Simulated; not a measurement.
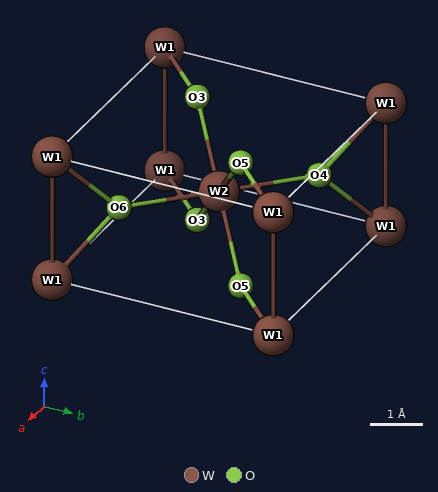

*The structure (ball-and-stick view of the cell of the calculation, seen at an oblique angle; atoms are numbered from 1 in the order of the input). An atom can appear more than once, as a periodic image.*

Near neighbours in the periodic cell (some may lie outside the picture): W has 6 O at 1.95 to 2.06 Å and 2 W at 2.77 Å; O has 3 W at 1.95 to 2.06 Å.

# WO2: single-point calculation (part 1 of 3)

WO2 (P4₂/mnm, 6 atoms in the cell), computed with DFT PBE+U, spin-orbit coupling, plane waves, PAW, Ueff = 1 eV on W atom 1 d; Ueff = 1 eV on W atom 2 d.

The structure derives from an entry of the Crystallography Open Database. It belongs to a series of runs on one base structure; here: natural orbitals of the symmetric run, filled by rank. Figures and captions count atoms from 1; the log counts them from 0 in places.

**The input**
```yaml
crystal:
  lattice:
    - [4.8600002, 0.0, 0.0]
    - [0.0, 4.8600002, 0.0]
    - [0.0, 0.0, 2.77000011]
  atoms:
    - { symbol: W, position: [0.0, 0.0, 0.0], spin: 2.0, spin_axis: [1.0, 0.0, 0.0] }
    - { symbol: W, position: [0.5, 0.5, 0.5], spin: 2.0, spin_axis: [-1.0, 0.0, 0.0] }
    - { symbol: O, position: [0.3, 0.3, 0.0] }
    - { symbol: O, position: [0.2, 0.8, 0.5] }
    - { symbol: O, position: [0.7, 0.7, 0.0] }
    - { symbol: O, position: [0.8, 0.2, 0.5] }
basis:
  ecutwfc: 420
  ecutrho_ratio: 4
kpoints:
  mp_grid: { grid: [4, 4, 7] }
hamiltonian:
  xc: pbe
  hubbard:
    sites:
      - { site: 0, l: d, u_eff: 1.0, starting_ns: [{ occupation_matrix: s0 }] }
      - { site: 1, l: d, u_eff: 1.0, starting_ns: [{ occupation_matrix: s1 }] }
    occupation_matrices:
      s0:
        spinor_matrix:
          - [[0.33458, 0.0], [0.0, 0.05686], [0.0, 0.09613], [-0.03855, 0.0], [0.19107, 0.0], [0.31458, 0.0], [0.0, 0.05686], [0.0, 0.09613], [-0.03855, 0.0], [0.19107, 0.0]]
          - [[0.0, -0.05686], [0.07912, 0.0], [0.06964, 0.0], [0.0, -0.12678], [0.0, -0.02069], [0.0, -0.05686], [0.05912, 0.0], [0.06964, 0.0], [0.0, -0.12678], [0.0, -0.02069]]
          - [[0.0, -0.09613], [0.06964, 0.0], [0.10532, 0.0], [0.0, -0.13137], [0.0, -0.04357], [0.0, -0.09613], [0.06964, 0.0], [0.08532, 0.0], [0.0, -0.13137], [0.0, -0.04357]]
          - [[-0.03855, 0.0], [0.0, 0.12678], [0.0, 0.13137], [0.39102, 0.0], [-0.06132, 0.0], [-0.03855, 0.0], [0.0, 0.12678], [0.0, 0.13137], [0.37102, 0.0], [-0.06132, 0.0]]
          - [[0.19107, 0.0], [0.0, 0.02069], [0.0, 0.04357], [-0.06132, 0.0], [0.13997, 0.0], [0.19107, 0.0], [0.0, 0.02069], [0.0, 0.04357], [-0.06132, 0.0], [0.11997, 0.0]]
          - [[0.31458, 0.0], [0.0, 0.05686], [0.0, 0.09613], [-0.03855, 0.0], [0.19107, 0.0], [0.33458, 0.0], [0.0, 0.05686], [0.0, 0.09613], [-0.03855, 0.0], [0.19107, 0.0]]
          - [[0.0, -0.05686], [0.05912, 0.0], [0.06964, 0.0], [0.0, -0.12678], [0.0, -0.02069], [0.0, -0.05686], [0.07912, 0.0], [0.06964, 0.0], [0.0, -0.12678], [0.0, -0.02069]]
          - [[0.0, -0.09613], [0.06964, 0.0], [0.08532, 0.0], [0.0, -0.13137], [0.0, -0.04357], [0.0, -0.09613], [0.06964, 0.0], [0.10532, 0.0], [0.0, -0.13137], [0.0, -0.04357]]
          - [[-0.03855, 0.0], [0.0, 0.12678], [0.0, 0.13137], [0.37102, 0.0], [-0.06132, 0.0], [-0.03855, 0.0], [0.0, 0.12678], [0.0, 0.13137], [0.39102, 0.0], [-0.06132, 0.0]]
          - [[0.19107, 0.0], [0.0, 0.02069], [0.0, 0.04357], [-0.06132, 0.0], [0.11997, 0.0], [0.19107, 0.0], [0.0, 0.02069], [0.0, 0.04357], [-0.06132, 0.0], [0.13997, 0.0]]
      s1:
        spinor_matrix:
          - [[0.33458, 0.0], [0.0, 0.05686], [0.0, -0.09613], [-0.03855, 0.0], [-0.19107, 0.0], [-0.31458, 0.0], [0.0, -0.05686], [0.0, 0.09613], [0.03855, 0.0], [0.19107, 0.0]]
          - [[0.0, -0.05686], [0.07912, 0.0], [-0.06964, 0.0], [0.0, -0.12678], [0.0, 0.02069], [0.0, 0.05686], [-0.05912, 0.0], [0.06964, 0.0], [0.0, 0.12678], [0.0, -0.02069]]
          - [[0.0, 0.09613], [-0.06964, 0.0], [0.10532, 0.0], [0.0, 0.13137], [0.0, -0.04357], [0.0, -0.09613], [0.06964, 0.0], [-0.08532, 0.0], [0.0, -0.13137], [0.0, 0.04357]]
          - [[-0.03855, 0.0], [0.0, 0.12678], [0.0, -0.13137], [0.39102, 0.0], [0.06132, 0.0], [0.03855, 0.0], [0.0, -0.12678], [0.0, 0.13137], [-0.37102, 0.0], [-0.06132, 0.0]]
          - [[-0.19107, 0.0], [0.0, -0.02069], [0.0, 0.04357], [0.06132, 0.0], [0.13997, 0.0], [0.19107, 0.0], [0.0, 0.02069], [0.0, -0.04357], [-0.06132, 0.0], [-0.11997, 0.0]]
          - [[-0.31458, 0.0], [0.0, -0.05686], [0.0, 0.09613], [0.03855, 0.0], [0.19107, 0.0], [0.33458, 0.0], [0.0, 0.05686], [0.0, -0.09613], [-0.03855, 0.0], [-0.19107, 0.0]]
          - [[0.0, 0.05686], [-0.05912, 0.0], [0.06964, 0.0], [0.0, 0.12678], [0.0, -0.02069], [0.0, -0.05686], [0.07912, 0.0], [-0.06964, 0.0], [0.0, -0.12678], [0.0, 0.02069]]
          - [[0.0, -0.09613], [0.06964, 0.0], [-0.08532, 0.0], [0.0, -0.13137], [0.0, 0.04357], [0.0, 0.09613], [-0.06964, 0.0], [0.10532, 0.0], [0.0, 0.13137], [0.0, -0.04357]]
          - [[0.03855, 0.0], [0.0, -0.12678], [0.0, 0.13137], [-0.37102, 0.0], [-0.06132, 0.0], [-0.03855, 0.0], [0.0, 0.12678], [0.0, -0.13137], [0.39102, 0.0], [0.06132, 0.0]]
          - [[0.19107, 0.0], [0.0, 0.02069], [0.0, -0.04357], [-0.06132, 0.0], [-0.11997, 0.0], [-0.19107, 0.0], [0.0, -0.02069], [0.0, 0.04357], [0.06132, 0.0], [0.13997, 0.0]]
    ns_hold: { iters: 10 }
scf:
  occupations: { method: gaussian, width: 0.05 }
  lower_state_search: "off"
  max_iter: 150
output:
  forces: true
  stress: true
  eigenvalues: true
  populations: true
  hubbard: { sites: [{ site: 0, l: d }, { site: 1, l: d }] }
  write_density: true
  write_potential: true
  elf: true
  volumetric_format: npy
magnetization:
  noncollinear: true
  spin_orbit: true
```

Launched with:
```bash
dft run input.yaml --threads 8 --pin off --max-ram 12288MiB --backend cpu --events-out ev --progress --plain --runs-dir out
```

**Log**
```
Warning: output.stress: scf.convergence.dr2_threshold = 1e-7 eV (the SCF's general default) is looser than the 6e-10 eV advised for a printed stress (1e-10 eV for each atom of the cell: 6). What an SCF threshold leaves in a stress goes as its square root, and in the free energy as the threshold itself, and one threshold admits the most on a small cell: of the crystals measured, under no hybrid functional and no lock of the moments, on runs that ended without the residual-converged pass, on stresses that held no estimate of that error, the worst erred by over 100 MPa in a component at 1e-7 eV an atom and by under 5 at 1e-10. Set scf.convergence.dr2_threshold to 6e-10 eV or tighter. The threshold is an SCF's pass mark: one that does not reach it within its budget of iterations ends unconverged, or closes short of it on a stop that the run arms, and scf.convergence.dr2_threshold's page says what that costs each kind of run
W: projections on atomic orbitals take those of the free atom [Kr 4d10 4f14] 5s2 5p6 5d4 6s2, of charge +0.00 (hamiltonian.pseudopotentials.projection_atoms); the dataset's partial waves leave at most 1.4e-6 of an orbital's norm unspanned inside its sphere
O: projections on atomic orbitals take those of the free atom [He] 2s2 2p4, of charge +0.00 (hamiltonian.pseudopotentials.projection_atoms); the dataset's partial waves leave at most 1.5e-11 of an orbital's norm unspanned inside its sphere
Engine: dft, aarch64-unknown-linux-gnu
Pseudopotentials: kind: paw_fr
Pseudopotential: W, paw_fr, valence charge 14, recommended cutoff 420 eV (normal), W.paw#standard-fr
Pseudopotential: O, paw_fr, valence charge 6, recommended cutoff 420 eV (normal), O.paw#standard-fr
Functional definition: PBE
  parameter kappa = 0.804
  parameter beta = 0.06672455060314922
  exchange = pbe_x(kappa = kappa, mu = beta*pi^2/3)
  correlation = pbe_c(beta = beta)
Crystal: 6 atoms, lattice volume = 65.426 Å³
Basis set: ecut = 420 eV, 1293 PW (Γ), exchange–correlation on 72×72×40 points (8 copies of the dense FFT grid, shifted against one another)
Bands: 64, of which v1, the nominal top of the filled ones, is band 52 counted from 1 (51 counted from 0)
Symmetry: 4 space group operations + 4 with time reversal
Magnetic group: BNS 58.398 (UNI 496), of the structure as read, at distance tolerance 4.0e-5 Å
k-points: 36 of 112 (time reversal used)
Projection manifold: j_resolved (fully-relativistic pseudo-atomic orbitals)
Non-local potential: W, projectors of the file, l = 0: 3, l = 1: 4, l = 2: 4, l = 3: 2
Non-local potential: O, projectors of the file, l = 0: 2, l = 1: 4, l = 2: 2
PAW form: soft (Blöchl's): semilocal exchange-correlation on the pseudo side does not see the compensation charge
PAW one-centre angular grid: W, 590 points (default); XC on 64 Gauss nodes
PAW one-centre angular grid: O, 110 points (default); XC on 64 Gauss nodes
Initial density: superposition of atomic densities (chi_scale 0.1, normalization cell, long waves kept (reshape's long-wave potential 0.00 eV rms))
Starting moments: Σ|m| = 4 μB on 2 of 6 sites
Initial wavefunctions: pseudopotential atomic-orbital guess
Functional: x = pbe(κ = 0.804, μ = 0.2195149727645171), c = pbe(β = 0.06672455060314922)
```

Timing: the run behind this (6 atoms in its input) took 44 s of wall time on 8 threads of Arm Neoverse V1, with a peak memory of 1.1 GiB. The host was shared, so the time is rough. The program was a development build.
